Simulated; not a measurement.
**In2SbAs: 6 runs along one coordinate**

System: In2SbAs (R3m, 4 atoms in the cell).
Method: Kohn-Sham DFT of a periodic cell, r2SCAN, built-in PAW, no spin polarisation.

The 6 runs differ only in the geometry, by an even scaling of the cell at fixed fractional positions. The structure derives from a Materials Project entry.

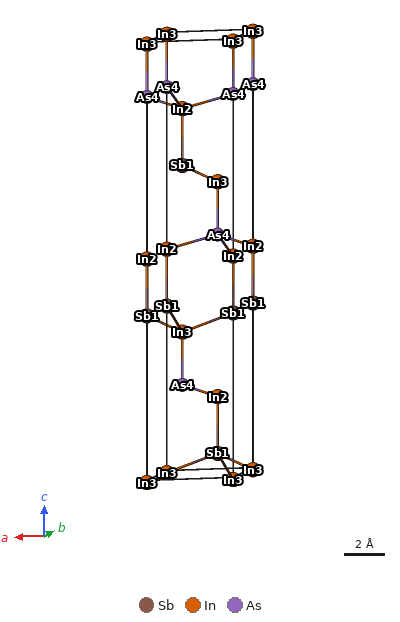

Figure 1. The structure of run 4 (ball-and-stick view of the cell 3 times as large as that of the calculation, set on its symmetry axes, seen at an oblique angle; atoms are numbered from 1 in the order of the input). An atom can appear more than once, as a periodic image.

## Input of run 4
```yaml
crystal:
  lattice:
    - [2.2698330372, 1.3104887151, 7.4013705548]
    - [-2.2698330372, 1.3104887151, 7.4013705548]
    - [0.0, -2.6209774301, 7.4013705548]
  atoms:
    - { symbol: Sb, position: [0.624691, 0.624691, 0.624691] }
    - { symbol: In, position: [0.495133, 0.495133, 0.495133] }
    - { symbol: In, position: [0.004911, 0.004911, 0.004911] }
    - { symbol: As, position: [0.125265, 0.125265, 0.125265] }
hamiltonian:
  xc: r2scan
  pseudopotentials: { kind: paw }
kpoints:
  mp_grid: { grid: [7, 7, 7] }
scf:
  occupations: { method: fermi_dirac, width: 0.05 }
output:
  forces: true
  stress: true
  eigenvalues: true
```

Command:
```bash
dft run input.yaml --threads 2 --pin off --max-ram 5632MiB --backend cpu --events-out ev --progress --plain --runs-dir out
```

Run 3 differs from it as follows:
```diff
-    - [2.2698330372, 1.3104887151, 7.4013705548]
-    - [-2.2698330372, 1.3104887151, 7.4013705548]
-    - [0.0, -2.6209774301, 7.4013705548]
+    - [2.2545987994, 1.3016932238, 7.3516954302]
+    - [-2.2545987994, 1.3016932238, 7.3516954302]
+    - [0.0, -2.6033864475, 7.3516954302]
```

## Results, with one run withheld

```tsv
run	volume per atom (Å³)	free energy per atom, from the lowest run given (meV)	pressure (GPa)
1	31.043	3.13	1.33
2	31.703	0.00	0.21
3	32.364	?	?
4	33.024	6.29	−1.66
5	34.345	26.30	−3.13
6	35.006	40.50	−3.74
```

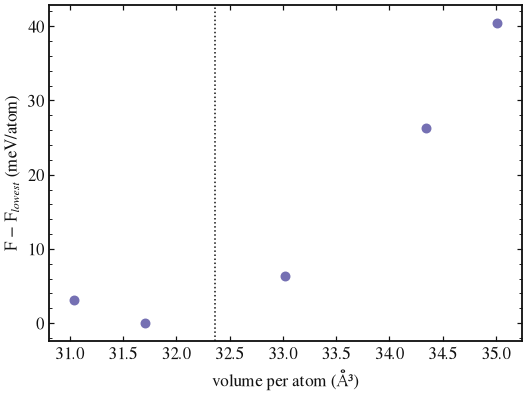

Figure 2. Free energy per atom of the runs given; the dotted line marks run 3.

What should run 3 give?

A cubic polynomial in V^(−2/3) (the Birch–Murnaghan form), fitted to the 5 runs given, misses them by under 0.01 meV per atom. With x = V^(−2/3) − 0.09726 Å⁻², it reads F = 5.728 − 5052.9 x + 1.0861e+06 x² + 4.8206e+06 x³ (meV per atom). At run 3 it gives 1.22 meV per atom, and the run itself gives 1.21. The slope of the fit gives a pressure −dF/dV of −0.78 GPa there, and the run prints −0.78 GPa. The fit has its minimum at 31.837 Å³ per atom, where V d²F/dV² gives 49.6 GPa. Cell shape and fractional positions are held, so this is the stiffness under even scaling; the relaxed bulk modulus wasn't computed.

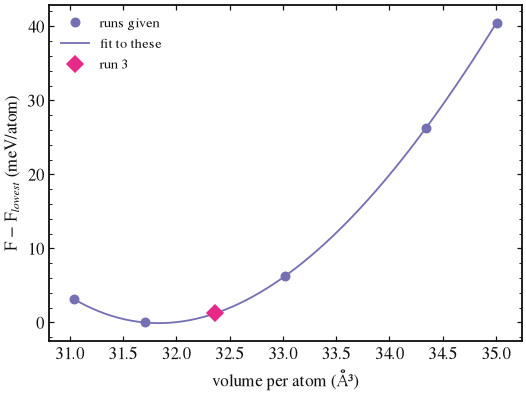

Figure 3. The fit and the withheld run.

## Output, shortened to warnings, some set-up lines, iterations and results (run 3)
```
Basis set: ecut = 500 eV, 3315 PW (Γ), FFT grids on a1−a3, a2−a3, a3, exchange–correlation on 144×144×240 points (64 copies of the dense FFT grid, shifted against one another)
Symmetry: 6 space group operations
k-points: 44 of 343 (time reversal used)
Initial density: superposition of atomic densities (neutral atoms: chi_scale 0, normalization atom), corrected by the library's trained network
[...]
SCF iter   1: F=—  HF=-22588.483527 eV  |F-HF|=—  |Δ(HF+E_count)|=         —  Δρ=5.99e-3  dr2=3.23e-2  dr2_τ=1.27e-2  ethr=1.77e-3  ⟨swp⟩=7.0  Hψ=6766  notcnv=0
SCF iter   2: F=—  HF=-22588.493211 eV  |F-HF|=—  |Δ(HF+E_count)|=   9.68e-3  Δρ=2.45e-3  dr2=6.19e-3  dr2_τ=1.59e-4  ethr=5.76e-5  ⟨swp⟩=2.0  Hψ=3282  notcnv=0  defer=62
SCF iter   3: F=—  HF=-22588.493383 eV  |F-HF|=—  |Δ(HF+E_count)|=   1.72e-4  Δρ=7.64e-4  dr2=8.05e-4  dr2_τ=1.05e-5  ethr=1.11e-5  ⟨swp⟩=3.0  Hψ=2292  notcnv=0  defer=62
SCF iter   4: F=—  HF=-22588.493507 eV  |F-HF|=—  |Δ(HF+E_count)|=   1.24e-4  Δρ=1.73e-4  dr2=6.64e-5  dr2_τ=1.89e-6  ethr=1.44e-6  ⟨swp⟩=2.0  Hψ=2664  notcnv=0  defer=62
SCF iter   5: F=—  HF=-22588.493485 eV  |F-HF|=—  |Δ(HF+E_count)|=   2.18e-5  Δρ=7.37e-5  dr2=8.45e-6  dr2_τ=1.81e-7  ethr=1.18e-7  ⟨swp⟩=2.0  Hψ=2669  notcnv=0  defer=62
SCF iter   6: F=—  HF=-22588.493490 eV  |F-HF|=—  |Δ(HF+E_count)|=   5.45e-6  Δρ=1.77e-5  dr2=8.43e-7  dr2_τ=1.02e-8  ethr=1.51e-8  ⟨swp⟩=2.3  Hψ=2191  notcnv=0  defer=62
SCF iter   7: F=-22588.493491 eV  HF=-22588.493491 eV  |F-HF|=1.86e-8  |Δ(HF+E_count)|=   2.07e-7  Δρ=6.14e-6  dr2=6.51e-8  dr2_τ=1.59e-9  ethr=1.79e-10  ⟨swp⟩=9.1  Hψ=7720  …
SCF 1 converged in 7 iterations: F = -22588.493491 eV  dr2 = 6.51e-8
SCF converged after 7 iterations
Free energy (F): -22588.493491 eV
Harris-Foulkes:  -22588.493491 eV  (|F-HF|=1.86e-8)
Internal energy: -22588.492325 eV  (E = F + TS)
E sigma→0 (E₀):  -22588.492908 eV
Entropy (-TS):   -0.001166 eV (-0.292 meV/atom)
Fermi energy:    6.976527 eV
--- Per-component energies (eV) ---
  E_band       = -641.594921
  E_kinetic    = 793.787065
  E_local      = -6641.057533  (includes V_loc(G=0)·N_el)
  E_nonlocal   = 429.378183
  E_hartree    = 3032.406061
  E_xc         = -601.762010
  E_vxc        = -398.313493  (∫ρ·V_xc dr)
  E_paw        = -14820.708290  (= ΣΔE_a)
  E_vpaw       = -916.311643  (= ΣTr[D̂ρ^β])
  E_aug_tail   = 0.000009  (compensation charges beyond the density's cutoff)
  E_vtau       = 26.121021  (kinetic-family band-sum trace: ∫τ·v_τ [+ j·A + Jᵃ·Aᵃ] dr)
  E_ewald      = -4781.515529
  E_core_change = 0.979721  (= ΣΔE_core)
  E_smearing   = -0.001166  (= −TS)
  E_closure    = -0.000000  (closes the sum)
  Σ components = -22588.493491   (vs F -22588.493491, Δ=0.00e0)
--- Forces (eV/Å), atoms counted from 1 ---
  atom   1  Sb     0.00000000    -0.00000000    -0.02285628
  atom   2  In     0.00000000     0.00000000     0.03841009
  atom   3  In     0.00000000    -0.00000000    -0.02808274
  atom   4  As     0.00000000     0.00000000     0.01253568
  max |Σ_I F_I| component: 6.74e-6 eV/Å
--- Stress (GPa, compression-positive) ---
       -0.818927       0.000000       0.000000
        0.000000      -0.818927       0.000000
        0.000000       0.000000      -0.706084
  P = ⅓ Tr σ = -0.7813 GPa (-7.813 kbar)
```

Time and hardware: 6 timed runs behind this (r2SCAN single point; inputs of 4 atoms) took 18 to 27 s of wall time each (median 19 s), on 2 threads of Arm Neoverse V2. The hosts were shared with other jobs. The program was a development build.
